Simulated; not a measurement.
Al₃GaN₄: geometry relaxation (part 2 of 2)

Continued. System: Al₃GaN₄ (P3m1, 8 atoms in the cell). Method: DFT PBE, scalar-relativistic, plane waves, PAW, no spin polarisation; cutoff 420 eV, 12×12×4 k-mesh, Gaussian smearing of 0.02 eV. The structure derives from an entry of the Crystallography Open Database. It belongs to a series of runs on one base structure; here: superlattice of 3 and 1 planes along [0 0 1].

Geometry of the input (Å; fractional positions):
```
3.1566  0.0000  0.0000
-1.5783  2.7337  0.0000
0.0000  0.0000  10.1205
Al 0.3333  0.6667  0.4996
Al 0.6667  0.3333  0.2496
N  0.3333  0.6667  0.1904
N  0.6667  0.3333  0.4404
Ga 0.3333  0.6667  0.9996
Al 0.6667  0.3333  0.7496
N  0.3333  0.6667  0.6904
N  0.6667  0.3333  0.9404
```

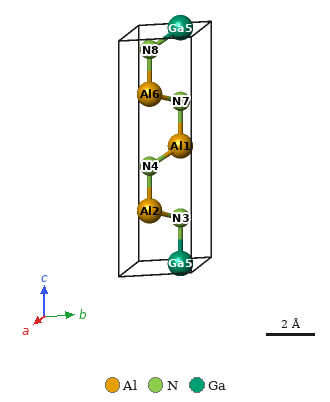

Figure 1. The geometry at step 2 of the log (ball-and-stick view of the cell of the calculation, seen slightly off an axis; atoms are numbered from 1 in the order of the input).

### Log, continued
```
Crystal: 8 atoms, lattice volume = 87.393 Å³
iter 1 solved again at ethr=2.77e-7 eV; its pass at ethr=3.10e-3 eV (dr2=1.16e-4 eV) is discarded
SCF iter   1: F=—  HF=-6940.629865 eV  |F-HF|=—  |Δ(HF+E_count)|=         —  Δρ=4.04e-4  dr2=1.24e-4  ethr=2.77e-7  ⟨swp⟩=2.1  Hψ=8776  notcnv=0
preconditioner: auto → Resta (q_TF=auto, 2.415 Å⁻¹)  ε∞=4.1  [insulator: Δε(μ)=3.166 eV  Ē_g=14.561 eV  σ=0.020 eV  W_gap=1.00  n_scr=24 (ndim 8)  ℏωp=25.7 eV  f_vac=0.000  D(μ)=0.00/eV (n_scr^D=0)  ε∞_Penn≈4.1]
SCF iter   2: F=—  HF=-6940.629756 eV  |F-HF|=—  |Δ(HF+E_count)|=   1.08e-4  Δρ=1.87e-4  dr2=2.68e-5  ethr=2.77e-7  ⟨swp⟩=2.0  Hψ=3257  notcnv=0
SCF iter   3: F=—  HF=-6940.629750 eV  |F-HF|=—  |Δ(HF+E_count)|=   5.99e-6  Δρ=2.06e-5  dr2=9.19e-7  ethr=6.39e-8  ⟨swp⟩=2.0  Hψ=3228  notcnv=0
SCF iter   4: F=—  HF=-6940.629750 eV  |F-HF|=—  |Δ(HF+E_count)|=   3.34e-8  Δρ=1.49e-5  dr2=2.33e-7  ethr=2.19e-9  ⟨swp⟩=2.1  Hψ=3412  notcnv=0
iter 5 did not close the SCF: its close was put off for the readings that it lacked (scf_convergence_deferred on its scf_iter line)
SCF iter   5: F=-6940.629750 eV  HF=-6940.629750 eV  |F-HF|=2.38e-8  |Δ(HF+E_count)|=   1.29e-7  Δρ=3.63e-6  dr2=3.15e-8  ethr=5.54e-10  ⟨swp⟩=2.1  Hψ=3080  notcnv=0
SCF iter   6: F=-6940.629750 eV  HF=-6940.629750 eV  |F-HF|=1.63e-10  |Δ(HF+E_count)|=   4.99e-9  Δρ=1.47e-6  dr2=2.69e-9  ethr=7.49e-11  ⟨swp⟩=5.1  Hψ=11137  notcnv=0
SCF 4 converged in 6 iterations: F = -6940.629750 eV  dr2 = 2.69e-9
relax step   4: F+E_penalty+E_count = -6940.62975016 eV  Δ(F+E_penalty+E_count) = -1.518e-4 eV  max|allowed force component| = 3.530e-3 eV/Å  Δτ_max = 0.0021 Å  P = -0.002 GPa  Ω = 87.393 Å³  energy of the carried Pulay correction = -1.850e-4 eV  (6 SCF iters, dr2 threshold 1.87e-7 eV, accepted)
Initial wavefunctions: pseudopotential atomic-orbital guess (no wavefunctions were taken with the density)
iter 1 solved again at ethr=4.75e-8 eV; its pass at ethr=3.10e-3 eV (dr2=1.99e-5 eV) is discarded
SCF iter   1: F=—  HF=-6940.630039 eV  |F-HF|=—  |Δ(HF+E_count)|=         —  Δρ=5.29e-5  dr2=1.50e-7  ethr=4.75e-8  ⟨swp⟩=3.0  Hψ=15789  notcnv=0
preconditioner: auto → Resta (q_TF=auto, 2.415 Å⁻¹)  ε∞=4.1  [insulator: Δε(μ)=3.168 eV  Ē_g=14.563 eV  σ=0.020 eV  W_gap=1.00  n_scr=24 (ndim 8)  ℏωp=25.7 eV  f_vac=0.000  D(μ)=0.00/eV (n_scr^D=0)  ε∞_Penn≈4.1]
SCF iter   2: F=—  HF=-6940.629972 eV  |F-HF|=—  |Δ(HF+E_count)|=   6.66e-5  Δρ=2.68e-5  dr2=3.56e-8  ethr=3.58e-10  ⟨swp⟩=2.0  Hψ=3450  notcnv=0
SCF iter   3: F=—  HF=-6940.629976 eV  |F-HF|=—  |Δ(HF+E_count)|=   3.42e-6  Δρ=1.14e-5  dr2=6.95e-9  ethr=8.46e-11  ⟨swp⟩=2.1  Hψ=3344  notcnv=0
SCF iter   4: F=—  HF=-6940.629976 eV  |F-HF|=—  |Δ(HF+E_count)|=   7.24e-7  Δρ=3.52e-7  dr2=1.34e-10  ethr=1.65e-11  ⟨swp⟩=2.0  Hψ=3312  notcnv=0
iter 5 did not close the SCF: its close was put off for the readings that it lacked (scf_convergence_deferred on its scf_iter line)
SCF iter   5: F=-6940.629976 eV  HF=-6940.629976 eV  |F-HF|=1.82e-12  |Δ(HF+E_count)|=  6.37e-12  Δρ=1.47e-7  dr2=2.69e-11  ethr=1.00e-12  ⟨swp⟩=2.2  Hψ=2984  notcnv=0
SCF iter   6: F=-6940.629976 eV  HF=-6940.629976 eV  |F-HF|=1.64e-11  |Δ(HF+E_count)|=  2.46e-11  Δρ=9.33e-8  dr2=6.70e-12  ethr=1.00e-12  ⟨swp⟩=4.0  Hψ=8733  notcnv=0
SCF 5 converged in 6 iterations: F = -6940.629976 eV  dr2 = 6.70e-12
relax step   5: F+E_penalty+E_count = -6940.62997645 eV  Δ(F+E_penalty+E_count) = -2.263e-4 eV  max|allowed force component| = 3.494e-3 eV/Å  Δτ_max = 0.0000 Å  P = +0.003 GPa  Ω = 87.393 Å³  stress off target by 3.40e-2 GPa  SCF on the basis re-selected at this cell (its energy is not comparable with the rows above)  (6 SCF iters)
basis re-selected at this cell: Δ(F+E_penalty+E_count) = -2.263e-4 eV, ΔP = +0.004 GPa vs the last step (what re-selecting the basis moved, of the pressure what is left beyond the Pulay correction that the steps carried, after the strain that the cell walked since its last selection, with what the two solves' SCF thresholds leave and, on support functions, any second-order correction that the steps lacked; it is no measure of the basis error at this ecutwfc). This SCF's stress stands 3.40e-2 GPa from its target on what of the cell is left free (relax.cell.stress_tol is 5.00e-2 GPa) and its largest allowed force component is 3.49e-3 eV/Å (relax.f_tol is 1.00e-2 eV/Å): within both
SCF converged after 6 iterations
Free energy (F): -6940.629976 eV
Harris-Foulkes:  -6940.629976 eV  (|F-HF|=1.64e-11)
Internal energy: -6940.629976 eV  (E = F + TS)
E sigma→0 (E₀):  -6940.629976 eV
Fermi energy:    9.302137 eV
--- Per-component energies (eV) ---
  E_band       = 18.763834
  E_kinetic    = 721.864530
  E_local      = -3817.303856  (includes V_loc(G=0)·N_el)
  E_nonlocal   = 639.996237
  E_hartree    = 1718.843429
  E_xc         = -433.287986
  E_vxc        = -456.717928  (∫ρ·V_xc dr)
  E_paw        = -3905.368283  (= ΣΔE_a)
  E_vpaw       = -506.762517  (= ΣTr[D̂ρ^β])
  E_aug_tail   = 0.000341  (compensation charges beyond the density's cutoff)
  E_ewald      = -1865.374387
  E_smearing   = -0.000000  (= −TS)
  E_closure    = 0.000000  (closes the sum)
  Σ components = -6940.629976   (vs F -6940.629976, Δ=0.00e0)
--- Forces (eV/Å), atoms counted from 1 ---
  atom   1  Al    -0.00000000     0.00000000     0.00349308
  atom   2  Al     0.00000000    -0.00000000     0.00100251
  atom   3  N     -0.00000000     0.00000000     0.00082514
  atom   4  N     -0.00000000     0.00000000    -0.00251003
  atom   5  Ga    -0.00000000     0.00000000    -0.00036488
  atom   6  Al     0.00000000    -0.00000000     0.00035421
  atom   7  N      0.00000000    -0.00000000    -0.00342937
  atom   8  N      0.00000000    -0.00000000     0.00061874
  max |Σ_I F_I| component: 1.06e-5 eV/Å
--- Stress (GPa, compression-positive) ---
       -0.013204       0.000000      -0.000000
        0.000000      -0.013204      -0.000000
       -0.000000      -0.000000       0.034001
  P = ⅓ Tr σ = 0.0025 GPa (0.025 kbar)
--- Band table (eV; the first three rows and the last of 69) ---
  k-point 0: bands = ["-7.6986", "-7.1122", "-6.7617", "-6.0025", "-5.4207", "-5.4207", "-5.1612", "-5.1612", "-4.6533", "1.3968", "3.8930", "4.4135", "6.5911", "6.5911", "6.8817", "6.8817", "7.0542", "7.0542", "7.5467", "7.7181", "7.7181", "10.8861", "12.9510", "13.4769", "13.7502", "16.8540", "17.3959", "17.7684", "18.2991"]
  k-point 1: bands = ["-7.6533", "-7.2502", "-6.6713", "-5.9624", "-5.4207", "-5.4207", "-5.1612", "-5.1612", "-4.7045", "1.6010", "3.1302", "5.2452", "6.6060", "6.6060", "6.8350", "6.8350", "7.0899", "7.0899", "7.1725", "7.7137", "7.7137", "11.1857", "12.6661", "13.4522", "13.8304", "16.8528", "17.5483", "17.8851", "18.2334"]
  k-point 2: bands = ["-7.5745", "-7.3921", "-6.6127", "-5.9162", "-5.4207", "-5.4207", "-5.1612", "-5.1612", "-4.7593", "1.9872", "2.4952", "6.1057", "6.4741", "6.6255", "6.6255", "6.7928", "6.7928", "7.1175", "7.1175", "7.7092", "7.7092", "11.6167", "12.2502", "13.4580", "13.8650", "16.8939", "17.5184", "18.1801", "18.1801"]
  k-point 68: bands = ["-6.7421", "-5.9506", "-5.3271", "-5.2340", "-5.1821", "-5.1818", "-5.1080", "-4.5160", "-3.5003", "2.1352", "2.9739", "3.0463", "3.0579", "3.0656", "3.2014", "4.5922", "4.6923", "5.8444", "5.8926", "5.9574", "6.0359", "13.2995", "13.5391", "14.8261", "15.4792", "15.6090", "15.8943", "15.9403", "16.4135"]
--- Relaxed structure (4 steps of the walk, 4 accepted, 1 SCFs on fresh bases) ---
  F+E_penalty+E_count = -6940.62997645 eV   max|allowed force component| = 3.494e-3 eV/Å   (the final SCF, on the basis selected at the relaxed cell)
  cell:  # Å, volume = 87.3931 Å³
    - [3.151385422784635, 2.8819690205019606e-11, 2.3841404292755483e-19]
    - [-1.575692711417276, 2.7291798332330477, -2.3841404293006244e-19]
    - [7.64386930236176e-19, -4.413189999368531e-19, 10.161162575016883]
  atoms:
    - { symbol: Al, position: [0.33333333333333326, 0.6666666666666669, 0.4999121913350436] }
    - { symbol: Al, position: [0.6666666666666667, 0.33333333333333337, 0.25345841530700514] }
    - { symbol: N, position: [0.33333333333333326, 0.6666666666666669, 0.1962158644234686] }
    - { symbol: N, position: [0.6666666666666667, 0.33333333333333337, 0.44165639815808455] }
    - { symbol: Ga, position: [0.33333333333333326, 0.6666666666666669, 1.000669724691187] }
    - { symbol: Al, position: [0.6666666666666667, 0.33333333333333337, 0.7459949110382026] }
    - { symbol: N, position: [0.33333333333333326, 0.6666666666666669, 0.6879970040730882] }
    - { symbol: N, position: [0.6666666666666667, 0.33333333333333337, 0.9340954909739209] }
--- Löwdin populations: 8 sites ---
  site symbol       q [e]
     0     Al      1.9152
     1     Al      1.9069
     2      N      5.9495
     3      N      6.0220
     4     Ga     12.2474
     5     Al      1.9022
     6      N      6.0220
     7      N      5.8096
  spilling = 0.005363 (of n_electrons = 42.000000)
```

### File populations.tsv
```
# site	symbol	l	j	q
# orbitals = lowdin
# n_electrons = 42.000000
# spilling = 0.005363
0	Al	0_3S	-	0.569619
0	Al	1_3P	-	1.345611
1	Al	0_3S	-	0.572688
1	Al	1_3P	-	1.334247
2	N	0_2S	-	1.411558
2	N	1_2P	-	4.537941
3	N	0_2S	-	1.407526
3	N	1_2P	-	4.614443
4	Ga	0_4S	-	0.819572
4	Ga	1_4P	-	1.449092
4	Ga	2_3D	-	9.978700
5	Al	0_3S	-	0.572447
5	Al	1_3P	-	1.329729
6	N	0_2S	-	1.405608
6	N	1_2P	-	4.616347
7	N	0_2S	-	1.406177
7	N	1_2P	-	4.403466
```

### Trajectory as extended XYZ (Å, eV, eV/Å), 5 frames, from step=1 to step=5
```
8
Lattice="3.1566 0.0000 0.0000 -1.5783 2.7337 0.0000 0.0000 0.0000 10.1205" Properties=species:S:1:pos:R:3:forces:R:3 step=1 energy=-6940.56136 pressure_GPa=0.34
Al    0.0000    1.8225    5.0564    0.0000   0.0000   0.0392
Al    1.5783    0.9112    2.5262    0.0000   0.0000   0.0582
N     0.0000    1.8225    1.9268    0.0000   0.0000   1.0130
N     1.5783    0.9112    4.4569    0.0000   0.0000  -0.0326
Ga    0.0000    1.8225   10.1166    0.0000   0.0000   0.1194
Al    1.5783    0.9112    7.5865    0.0000   0.0000  -0.0732
N     0.0000    1.8225    6.9871    0.0000   0.0000  -0.0405
N     1.5783    0.9112    9.5172    0.0000   0.0000  -1.0836
8
Lattice="3.1527 0.0000 0.0000 -1.5763 2.7303 0.0000 0.0000 0.0000 10.1580" Properties=species:S:1:pos:R:3:forces:R:3 step=2 energy=-6940.62086 pressure_GPa=-0.08
Al    0.0000    1.8202    5.0739    0.0000   0.0000   0.1182
Al    1.5763    0.9101    2.5622    0.0000   0.0000   0.0344
N     0.0000    1.8202    1.9721    0.0000   0.0000   0.4301
N     1.5763    0.9101    4.4840    0.0000   0.0000  -0.1092
Ga    0.0000    1.8202   10.1692    0.0000   0.0000  -0.1423
Al    1.5763    0.9101    7.5852    0.0000   0.0000   0.1084
N     0.0000    1.8202    6.9955    0.0000   0.0000  -0.0918
N     1.5763    0.9101    9.5098    0.0000   0.0000  -0.3474
8
Lattice="3.1508 0.0000 0.0000 -1.5754 2.7287 0.0000 0.0000 0.0000 10.1645" Properties=species:S:1:pos:R:3:forces:R:3 step=3 energy=-6940.62960 pressure_GPa=0.00
Al    0.0000    1.8191    5.0807    0.0000   0.0000   0.0295
Al    1.5754    0.9096    2.5752    0.0000   0.0000   0.0149
N     0.0000    1.8191    1.9926    0.0000   0.0000   0.0459
N     1.5754    0.9096    4.4891    0.0000   0.0000  -0.0255
Ga    0.0000    1.8191   10.1734    0.0000   0.0000  -0.0547
Al    1.5754    0.9096    7.5823    0.0000   0.0000   0.0385
N     0.0000    1.8191    6.9938    0.0000   0.0000  -0.0360
N     1.5754    0.9096    9.4956    0.0000   0.0000  -0.0126
8
Lattice="3.1514 0.0000 0.0000 -1.5757 2.7292 0.0000 0.0000 0.0000 10.1612" Properties=species:S:1:pos:R:3:forces:R:3 step=4 energy=-6940.62975 pressure_GPa=-0.00
Al    0.0000    1.8195    5.0797    0.0000   0.0000   0.0035
Al    1.5757    0.9097    2.5754    0.0000   0.0000   0.0010
N     0.0000    1.8195    1.9938    0.0000   0.0000   0.0009
N     1.5757    0.9097    4.4877    0.0000   0.0000  -0.0025
Ga    0.0000    1.8195   10.1680    0.0000   0.0000  -0.0003
Al    1.5757    0.9097    7.5802    0.0000   0.0000   0.0003
N     0.0000    1.8195    6.9908    0.0000   0.0000  -0.0034
N     1.5757    0.9097    9.4915    0.0000   0.0000   0.0005
8
Lattice="3.1514 0.0000 0.0000 -1.5757 2.7292 0.0000 0.0000 0.0000 10.1612" Properties=species:S:1:pos:R:3:forces:R:3 step=5 energy=-6940.62998 pressure_GPa=0.00
Al    0.0000    1.8195    5.0797    0.0000   0.0000   0.0035
Al    1.5757    0.9097    2.5754    0.0000   0.0000   0.0010
N     0.0000    1.8195    1.9938    0.0000   0.0000   0.0008
N     1.5757    0.9097    4.4877    0.0000   0.0000  -0.0025
Ga    0.0000    1.8195   10.1680    0.0000   0.0000  -0.0004
Al    1.5757    0.9097    7.5802    0.0000   0.0000   0.0004
N     0.0000    1.8195    6.9908    0.0000   0.0000  -0.0034
N     1.5757    0.9097    9.4915    0.0000   0.0000   0.0006
```

### Key numbers

```json
{"quantity": "outcome", "value": "converged"}
{"quantity": "space group (tolerance 0.01 Å)", "value": "P3m1 (156)"}
{"quantity": "electrons treated", "value": "42"}
{"quantity": "free energy", "value": "−6940.6300 eV"}
{"quantity": "Fermi energy", "value": "9.302 eV"}
{"quantity": "gap on the k-point mesh", "value": "3.17 eV"}
{"quantity": "pressure", "value": "0.00 GPa"}
{"quantity": "final volume", "value": "87.39 Å³"}
{"quantity": "largest force (length of the vector) at the end", "value": "0.003 eV/Å"}
{"quantity": "final cell", "value": "a = 3.151 Å, b = 3.151 Å, c = 10.161 Å, α = 90.00°, β = 90.00°, γ = 120.00°"}
{"quantity": "hardware", "value": "2 threads of Intel Xeon @ 2.50GHz (Skylake/Cascade Lake), 32 GiB of memory available, shared host"}
{"quantity": "wall time", "value": "37 s (CPU time 74 s)"}
{"quantity": "peak memory", "value": "0.52 GiB"}
```
